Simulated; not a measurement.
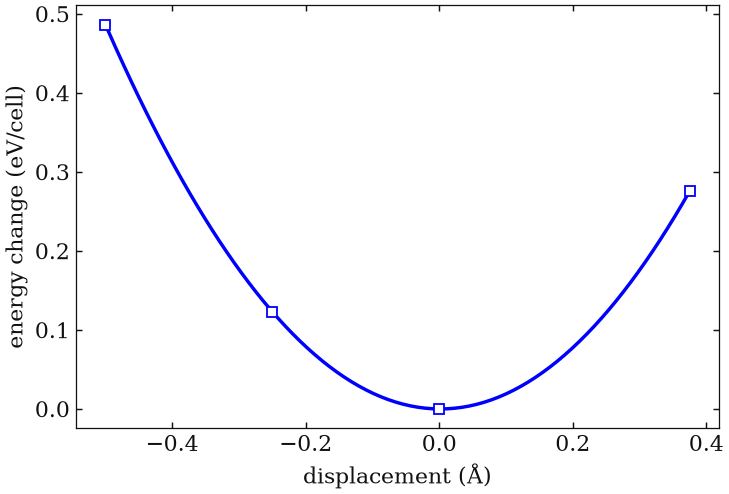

The figure shows the energy change against displacement for CdAu, space group Pm-3m (No. 221).

Structure:
```yaml
crystal:
  lattice:
    - [3.34000, 0.00000, 0.00000]
    - [0.00000, 3.34000, 0.00000]
    - [0.00000, 0.00000, 3.34000]
  atoms:
    - { symbol: Cd, position: [0.50000, 0.50000, 0.50000] }
    - { symbol: Au, position: [0.00000, 0.00000, 0.00000] }
```

Calculation: all atoms of one element of a crystal moved along a line, all else fixed, by plane-wave density functional theory with PAW datasets, free energies less that of the undisturbed cell, pressure positive in compression; scalar-relativistic. Level: PBE, no spin polarisation.

wave cutoff 420 eV; k mesh 14×14×14; occupations Gaussian; smearing width 0.15 eV; k shift (0, 0, 0) (mesh steps); start as given; moved element Au; direction (0, 0, 1) (Cartesian unit vector).

From this curve and the settings, what does the calculation give for the force along the direction (sum over moved atoms) and pressure at the same points?

The force along the direction (sum over moved atoms) falls from 1.91 eV/Å at displacement −0.500 Å to −1.46 eV/Å at 0.375 Å, and changes sign near 0.00 Å. The pressure goes from 14.7 GPa at displacement −0.500 Å to 10.4 GPa at 0.375 Å, not monotonically, with a low of 4.4 GPa at 0.000 Å.

| displacement (Å) | force along the direction (sum over moved atoms) (eV/Å) | pressure (GPa) |
| --- | --- | --- |
| −0.500 | 1.91 | 14.7 |
| −0.250 | 0.98 | 7.1 |
| 0.000 | 0.00 | 4.4 |
| 0.375 | −1.46 | 10.4 |

Keep in mind: reference crystal is not relaxed.

Cost: 4 of the runs behind this (PBE single point; inputs of 2 atoms) took 3 to 11 s of wall time each, on one thread (processor not recorded). The program was a development build.
